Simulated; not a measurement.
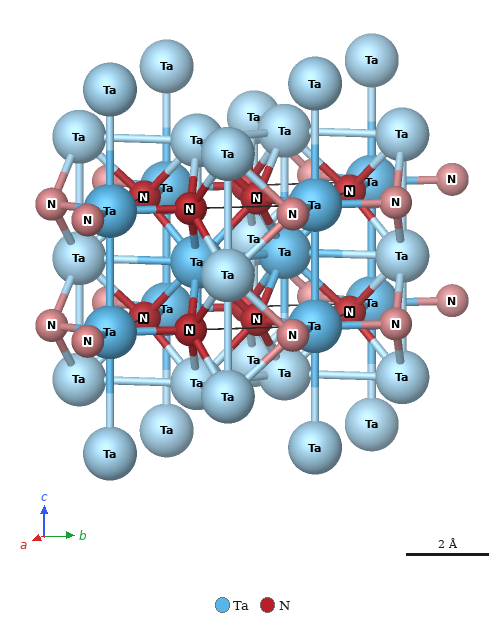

**Figure 1.** The input geometry (ball-and-stick view of the cell of the calculation, seen slightly off an axis; neighbours outside the cell are drawn fainter).

## TaN: geometry relaxation

TaN (P-62m, 6 atoms in the cell), computed with DFT r2SCAN, scalar-relativistic, plane waves, PAW, no spin polarisation.

The structure derives from an entry of the Crystallography Open Database. It belongs to a series of runs on one base structure; here: strain along c alone, the other axes held, atoms relaxed: +3.0 %.

**Output**
```
Warning: output.stress: scf.convergence.dr2_threshold = 6.4e-8 eV (the default of a walk held to its f_tol) is looser than the 6e-10 eV advised for a printed stress (1e-10 eV for each atom of the cell: 6). What an SCF threshold leaves in a stress goes as its square root, and in the free energy as the threshold itself, and one threshold admits the most on a small cell: of the crystals measured, under no hybrid functional and no lock of the moments, on runs that ended without the residual-converged pass, on stresses that held no estimate of that error, the worst erred by over 100 MPa in a component at 1e-7 eV an atom and by under 5 at 1e-10. Every solve of this run answers to scf.convergence.dr2_threshold, and the tensor of one is reported: a single SCF on the reported geometry and on this run's grids (its basis.xc_grid and basis.ecutrho_ratio typed), with scf.convergence.dr2_threshold at 6e-10 eV or tighter, prints it and tightens no other solve. Else set scf.convergence.dr2_threshold to 6e-10 eV or tighter. The threshold is an SCF's pass mark: one that does not reach it within its budget of iterations ends unconverged, or closes short of it on a stop that the run arms, and scf.convergence.dr2_threshold's page says what that costs each kind of run
Engine: dft, x86_64-unknown-linux-gnu
Pseudopotentials: kind: paw
Pseudopotential: Ta, paw, valence charge 13, recommended cutoff 500 eV (meta_gga), Ta.paw
Pseudopotential: N, paw, valence charge 5, recommended cutoff 500 eV (meta_gga), N.paw
Functional definition: r2SCAN
  parameter k0 = 0.174
  parameter k1 = 0.065
  parameter a1 = 4.9479
  exchange = r2scan_x(k0 = k0, k1 = k1, a1 = a1)
  correlation = r2scan_c
Crystal: 6 atoms, lattice volume = 70.187 Å³
Basis set: ecut = 500 eV, 1799 PW (Γ), exchange–correlation on 160×160×96 points (64 copies of the dense FFT grid, shifted against one another)
Bands: 33, of which v1, the nominal top of the filled ones, is band 27 counted from 1 (26 counted from 0)
Symmetry: 12 space group operations
Space group: P-62m (ITA 189), of the structure as read, at distance tolerance 4.1e-5 Å
k-points: 133 of 1728 (time reversal used)
Non-local potential: Ta, projectors of the file, l = 0: 3, l = 1: 2, l = 2: 2, l = 3: 1
Non-local potential: N, projectors of the file, l = 0: 2, l = 1: 2, l = 2: 1
PAW form: soft (Blöchl's): semilocal exchange-correlation on the pseudo side does not see the compensation charge
PAW frozen core: Ta, regenerated for the run's functional (the file was generated under x = pbe(κ = 0.804, μ = 0.2195149727645171), c = pbe(β = 0.06672455060314922))
PAW frozen core: N, regenerated for the run's functional (the file was generated under x = pbe(κ = 0.804, μ = 0.2195149727645171), c = pbe(β = 0.06672455060314922))
PAW one-centre angular grid: Ta, 590 points (default); XC on 160 Gauss nodes
PAW one-centre angular grid: N, 302 points (default); XC on 160 Gauss nodes
Initial density: superposition of atomic densities (neutral atoms: chi_scale 0, normalization atom), corrected by the library's trained network
Initial wavefunctions: pseudopotential atomic-orbital guess
Functional: x = r2scan, c = r2scan; τ floored in thin density (d = 2e-4 eV/Å³)
SCF iter   1: F=—  HF=-30995.204829 eV  |F-HF|=—  |Δ(HF+E_count)|=         —  Δρ=1.27e-2  dr2=1.04e-1  dr2_τ=4.31e-1  ethr=1.77e-3  ⟨swp⟩=5.8  Hψ=18241  notcnv=0
preconditioner: auto → Kerker (q_TF=auto, 2.612 Å⁻¹)  [metal: Δε(μ)=0.040 eV  Ē_g=9.921 eV  σ=0.100 eV  W_gap=0.22  n_scr=26 (ndim 8)  ℏωp=24.3 eV  f_vac=0.000  D(μ)=0.36/eV (n_scr^D=0)]
SCF iter   2: F=—  HF=-30995.411767 eV  |F-HF|=—  |Δ(HF+E_count)|=   2.07e-1  Δρ=8.25e-3  dr2=3.33e-2  dr2_τ=2.47e-3  ethr=1.93e-4  ⟨swp⟩=2.0  Hψ=8047  notcnv=0  defer=199
SCF iter   3: F=—  HF=-30995.419994 eV  |F-HF|=—  |Δ(HF+E_count)|=   8.23e-3  Δρ=2.22e-3  dr2=3.01e-3  dr2_τ=5.37e-4  ethr=6.17e-5  ⟨swp⟩=2.0  Hψ=6188  notcnv=0  defer=199
SCF iter   4: F=—  HF=-30995.420068 eV  |F-HF|=—  |Δ(HF+E_count)|=   7.45e-5  Δρ=1.00e-3  dr2=6.80e-4  dr2_τ=1.55e-4  ethr=5.58e-6  ⟨swp⟩=2.0  Hψ=6187  notcnv=0  defer=199
SCF iter   5: F=—  HF=-30995.420144 eV  |F-HF|=—  |Δ(HF+E_count)|=   7.60e-5  Δρ=3.55e-4  dr2=8.08e-5  dr2_τ=1.59e-6  ethr=1.26e-6  ⟨swp⟩=2.0  Hψ=6028  notcnv=0  defer=199
SCF iter   6: F=—  HF=-30995.420174 eV  |F-HF|=—  |Δ(HF+E_count)|=   3.01e-5  Δρ=5.73e-5  dr2=2.18e-6  dr2_τ=1.07e-7  ethr=1.50e-7  ⟨swp⟩=2.0  Hψ=6199  notcnv=0  defer=199
SCF iter   7: F=-30995.420175 eV  HF=-30995.420175 eV  |F-HF|=4.40e-10  |Δ(HF+E_count)|=   1.31e-6  Δρ=1.31e-5  dr2=1.09e-7  dr2_τ=7.37e-9  ethr=2.96e-9  ⟨swp⟩=15.9  Hψ=36540  notcnv=0
SCF 1 converged in 7 iterations: F = -30995.420175 eV  dr2 = 1.09e-7
  greatest PAW one-centre occupation: 0.998 electrons in one spin orbital (limit 2), on the Ta atom at site 2 (counted from 0), in its partial waves of l = 0
relax step   1: F+E_penalty+E_count = -30995.42017538 eV  Δ(F+E_penalty+E_count) = +0.000e0 eV  max|allowed force component| = 1.646e-2 eV/Å  Δτ_max = 0.0000 Å  (7 SCF iters, dr2 threshold 1.60e-6 eV, accepted)
Initial density: handed on by an earlier stage of this run
Initial wavefunctions: those handed on with the density
iter 1 solved again at ethr=5.96e-9 eV; its pass at ethr=3.10e-3 eV (dr2=3.22e-6 eV) is discarded
SCF iter   1: F=—  HF=-30995.420193 eV  |F-HF|=—  |Δ(HF+E_count)|=         —  Δρ=7.93e-5  dr2=3.35e-6  dr2_τ=3.32e-5  ethr=5.96e-9  ⟨swp⟩=2.0  Hψ=13870  notcnv=0
preconditioner: auto → Kerker (q_TF=auto, 2.612 Å⁻¹)  [metal: Δε(μ)=0.043 eV  Ē_g=9.824 eV  σ=0.100 eV  W_gap=0.24  n_scr=26 (ndim 8)  ℏωp=24.3 eV  f_vac=0.000  D(μ)=0.39/eV (n_scr^D=0)]
SCF iter   2: F=—  HF=-30995.420195 eV  |F-HF|=—  |Δ(HF+E_count)|=   2.63e-6  Δρ=5.13e-5  dr2=1.48e-6  dr2_τ=3.81e-8  ethr=5.96e-9  ⟨swp⟩=2.0  Hψ=6159  notcnv=0
SCF iter   3: F=-30995.420195 eV  HF=-30995.420195 eV  |F-HF|=9.46e-9  |Δ(HF+E_count)|=   6.35e-8  Δρ=1.09e-5  dr2=5.69e-8  dr2_τ=2.15e-8  ethr=1.19e-10  ⟨swp⟩=10.5  Hψ=32351  notcnv=0
SCF 2 converged in 3 iterations: F = -30995.420195 eV  dr2 = 5.69e-8
relax step   2: F+E_penalty+E_count = -30995.42019542 eV  Δ(F+E_penalty+E_count) = -2.003e-5 eV  max|allowed force component| = 2.481e-3 eV/Å  Δτ_max = 0.0007 Å  (3 SCF iters, accepted)
iter 1 solved again at ethr=1.05e-10 eV; its pass at ethr=3.10e-3 eV (dr2=5.68e-8 eV) is discarded
SCF iter   1: F=—  HF=-30995.420195 eV  |F-HF|=—  |Δ(HF+E_count)|=         —  Δρ=1.09e-5  dr2=5.69e-8  dr2_τ=2.15e-8  ethr=1.05e-10  ⟨swp⟩=1.0  Hψ=18688  notcnv=0
SCF iter   2: F=-30995.420195 eV  HF=-30995.420195 eV  |F-HF|=6.10e-9  |Δ(HF+E_count)|=   2.42e-8  Δρ=5.85e-6  dr2=1.44e-8  dr2_τ=1.40e-9  ethr=1.05e-10  ⟨swp⟩=8.5  Hψ=25692  notcnv=0
SCF 3 converged in 2 iterations: F = -30995.420195 eV  dr2 = 1.44e-8
```

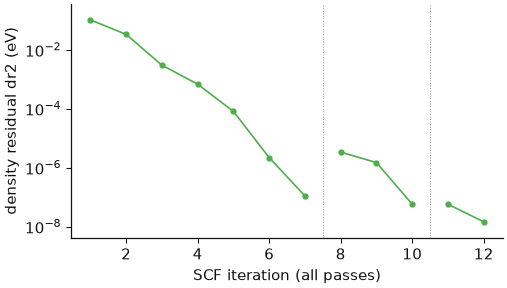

**Figure 2.** Convergence of the self-consistent field: density residual dr2 against the SCF iteration. Dotted lines part the SCF passes that the log prints in full.

```
SCF converged after 2 iterations
Free energy (F): -30995.420195 eV
Harris-Foulkes:  -30995.420195 eV  (|F-HF|=6.10e-9)
Internal energy: -30995.418237 eV  (E = F + TS)
E sigma→0 (E₀):  -30995.419216 eV
Entropy (-TS):   -0.001958 eV (-0.326 meV/atom)
Fermi energy:    19.111233 eV
--- Per-component energies (eV) ---
  E_band       = -299.573299
  E_kinetic    = 1496.183315
  E_local      = -2087.562250  (includes V_loc(G=0)·N_el)
  E_nonlocal   = 177.744246
  E_hartree    = 704.244604
  E_xc         = -794.240100
  E_vxc        = -921.197418  (∫ρ·V_xc dr)
  E_paw        = -25655.572634  (= ΣΔE_a)
  E_vpaw       = -420.612988  (= ΣTr[D̂ρ^β])
  E_aug_tail   = 0.000289  (compensation charges beyond the density's cutoff)
  E_vtau       = 47.382984  (kinetic-family band-sum trace: ∫τ·v_τ [+ j·A + Jᵃ·Aᵃ] dr)
  E_ewald      = -4833.858172
  E_core_change = -2.357535  (= ΣΔE_core)
  E_smearing   = -0.001958  (= −TS)
  E_closure    = 0.000000  (closes the sum)
  Σ components = -30995.420195   (vs F -30995.420195, Δ=0.00e0)
--- Forces (eV/Å), atoms counted from 1 ---
  atom   1  Ta    -0.00000000    -0.00000000     0.00000000
  atom   2  Ta     0.00000000     0.00000000     0.00000000
  atom   3  Ta    -0.00000000    -0.00000000     0.00000000
  atom   4  N     -0.00250858     0.00000000     0.00000000
  atom   5  N      0.00125429     0.00217250     0.00000000
  atom   6  N      0.00125429    -0.00217250     0.00000000
  max |Σ_I F_I| component: 2.03e-16 eV/Å
--- Stress (GPa, compression-positive) ---
       -4.564676      -0.000000       0.000000
       -0.000000      -4.564676       0.000000
        0.000000       0.000000     -18.811389
  P = ⅓ Tr σ = -9.3136 GPa (-93.136 kbar)
--- Band table (eV; the first three rows and the last of 133) ---
  k-point 0: bands = ["-52.3892", "-52.3427", "-51.7239", "-18.4916", "-18.4916", "-18.1386", "-18.1386", "-18.0434", "-17.9338", "-17.7093", "-17.7093", "-17.1851", "-0.0957", "2.5075", "2.5075", "9.6514", "12.3878", "12.3878", "12.5295", "12.9806", "12.9806", "14.0180", "14.0180", "14.5066", "15.3406", "17.3538", "18.1836", "18.1836", "19.5267", "19.5267", "20.8394", "20.8394", "21.2778"]
  k-point 1: bands = ["-52.3871", "-52.3406", "-51.7219", "-18.4837", "-18.4837", "-18.1302", "-18.1302", "-18.0906", "-17.9749", "-17.7093", "-17.7093", "-17.2227", "0.0220", "2.4731", "2.4731", "9.8603", "12.2444", "12.2444", "12.6187", "12.9810", "12.9810", "13.9813", "13.9813", "14.0654", "15.6787", "17.6551", "17.8149", "17.8149", "19.9859", "19.9859", "20.9038", "20.9038", "21.3700"]
  k-point 2: bands = ["-52.3811", "-52.3350", "-51.7165", "-18.4622", "-18.4622", "-18.2173", "-18.1066", "-18.1066", "-18.0857", "-17.7098", "-17.7098", "-17.3241", "0.3516", "2.3776", "2.3776", "10.4505", "11.9120", "11.9120", "12.5609", "12.9616", "12.9616", "13.5250", "13.8420", "13.8420", "16.4364", "17.3572", "17.3572", "18.3952", "20.5525", "20.5525", "20.9391", "20.9391", "21.6376"]
  k-point 132: bands = ["-52.3342", "-52.3342", "-51.6942", "-18.6328", "-18.6328", "-18.4355", "-18.1872", "-18.1872", "-17.9516", "-17.7069", "-17.7069", "-17.7024", "1.6324", "2.2076", "2.2076", "10.8074", "10.8074", "11.5962", "11.5962", "11.9982", "12.1114", "12.6334", "14.8932", "14.8932", "16.5418", "16.5418", "17.0392", "21.5161", "21.5161", "21.7042", "21.8691", "21.8691", "22.7822"]
--- Relaxed structure (2 steps of the walk, 2 accepted, 0 SCFs on fresh bases) ---
  F+E_penalty+E_count = -30995.42019542 eV   max|allowed force component| = 2.481e-3 eV/Å
  atoms:
    - { symbol: Ta, position: [0.33333333333333326, 0.6666666666666666, 0.4999999999999999] }
    - { symbol: Ta, position: [0.6666666666666667, 0.33333333333333326, 0.4999999999999999] }
    - { symbol: Ta, position: [-8.956947753957175e-21, -4.012878077721478e-21, 0.0] }
    - { symbol: N, position: [0.3921721390236258, -1.5072600374708922e-20, 0.0] }
    - { symbol: N, position: [0.6078278609763741, 0.6078278609763741, 0.0] }
    - { symbol: N, position: [2.7755575615628914e-17, 0.3921721390236258, 0.0] }
```

**Trajectory as extended XYZ (Å, eV, eV/Å), 2 frames, from step=1 to step=2**
```
6
Lattice="5.1996 0.0000 0.0000 -2.5998 4.5030 0.0000 0.0000 0.0000 2.9977" Properties=species:S:1:pos:R:3:forces:R:3 step=1 energy=-30995.42017
Ta    0.0000    3.0020    1.4988    0.0000   0.0000   0.0000
Ta    2.5998    1.5010    1.4988    0.0000   0.0000   0.0000
Ta    0.0000    0.0000    0.0000    0.0000   0.0000   0.0000
N     2.0399    0.0000    0.0000   -0.0165   0.0000   0.0000
N     1.5799    2.7364    0.0000    0.0082   0.0143   0.0000
N    -1.0199    1.7666    0.0000    0.0082  -0.0143   0.0000
6
Lattice="5.1996 0.0000 0.0000 -2.5998 4.5030 0.0000 0.0000 0.0000 2.9977" Properties=species:S:1:pos:R:3:forces:R:3 step=2 energy=-30995.42019
Ta    0.0000    3.0020    1.4988    0.0000   0.0000   0.0000
Ta    2.5998    1.5010    1.4988    0.0000   0.0000   0.0000
Ta    0.0000    0.0000    0.0000    0.0000   0.0000   0.0000
N     2.0391    0.0000    0.0000   -0.0025   0.0000   0.0000
N     1.5802    2.7371    0.0000    0.0012   0.0021   0.0000
N    -1.0196    1.7660    0.0000    0.0012  -0.0021   0.0000
```

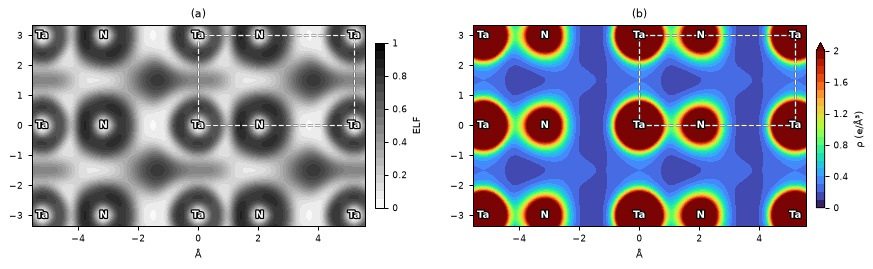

**Figure 3.** (a) ELF; (b) valence pseudo-density on the (100) plane of the conventional cell. The section cuts through Ta and N sites. Ta–N (2.04 Å): ρ is about 0.88 e/Å³ halfway; the ELF is about 0.30 at the midpoint (a polar contact without a shared pair, in a metal). Ta–Ta (3.00 Å): ρ at the midpoint is about 0.3 e/Å³; the ELF is about 0.45 at the midpoint; no shared electron pair. Away from the nuclei the density in this plane falls to 0.11 e/Å³ at its lowest.  The strong features right at Ta lie inside the PAW spheres (semicore, d or f shells) and say nothing about bonding. The fields are those of the smooth PAW valence density.

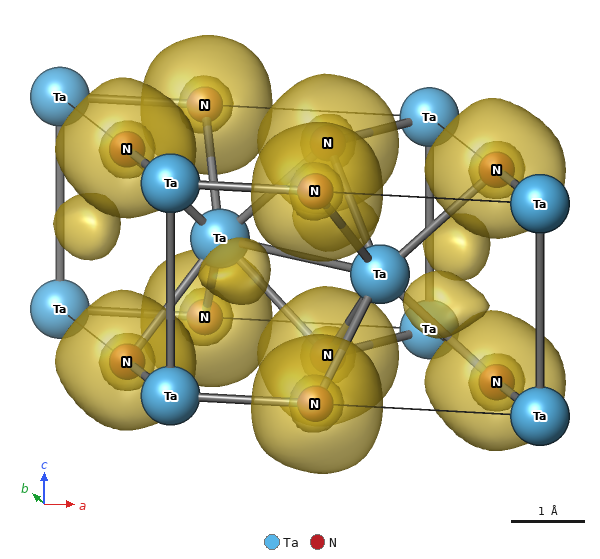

**Figure 4.** Isosurface of the electron localisation function at 0.6 (yellow), seen slightly off an axis. Only the valence region is drawn (cores and ρ < 0.01 e/Å³ removed). Sticks mark near contacts. The outline is the cell set on symmetry axes. Profiles from the grid: Ta–N (2.04 Å): the ELF is about 0.30 at the midpoint (no shared pair; the contact is polar). Ta–Ta (3.00 Å): the ELF is about 0.20 at the midpoint; no localised pair between them.

The run was set up as follows.

**The input**
```yaml
crystal:
  lattice:
    - [5.1996298253, 0.0, 0.0]
    - [-2.5998149126, 4.503011519, 0.0]
    - [0.0, 0.0, 2.9976700518]
  atoms:
    - { symbol: Ta, position: [0.3333333333, 0.6666666667, 0.5] }
    - { symbol: Ta, position: [0.6666666667, 0.3333333333, 0.5] }
    - { symbol: Ta, position: [0.0, 0.0, 0.0] }
    - { symbol: "N", position: [0.3923074176, 0.0, 0.0] }
    - { symbol: "N", position: [0.6076925824, 0.6076925824, 0.0] }
    - { symbol: "N", position: [0.0, 0.3923074176, 0.0] }
basis:
  ecutwfc: 500
kpoints:
  mp_grid: { grid: [12, 12, 12] }
hamiltonian:
  xc: r2scan
scf:
  occupations: { method: gaussian, width: 0.1 }
output:
  forces: true
  stress: true
  eigenvalues: true
  write_density: true
  write_potential: true
  elf: true
  volumetric_format: npy
relax:
  adjacent_minimum: "off"
  f_tol: 0.008
  max_steps: 40
```

Command:
```bash
dft run input.yaml --threads 1 --pin off --max-ram 2560MiB --backend cpu --events-out ev --progress --plain --runs-dir out
```

**Results in brief**

| quantity | value |
| --- | --- |
| outcome | converged |
| space group (tolerance 0.01 Å) | P-62m (189) |
| electrons treated | 54 |
| free energy | −30995.4202 eV |
| Fermi energy | 19.111 eV |
| gap on the k-point mesh | none (metallic) |
| pressure | −9.31 GPa |
| final volume | 70.19 Å³ |
| largest force (length of the vector) at the end | 0.003 eV/Å |
| final cell | a = 5.200 Å, b = 5.200 Å, c = 2.998 Å, α = 90.00°, β = 90.00°, γ = 120.00° |
| hardware | 1 thread of Intel Xeon (Sapphire Rapids), 64 GiB of memory available, shared host |
| wall time | 99 s |
| peak memory | 0.83 GiB |

**Remarks**

The program warns: the SCF threshold is looser than advised for the printed stress. Spin–orbit coupling is left out, which matters for Ta.
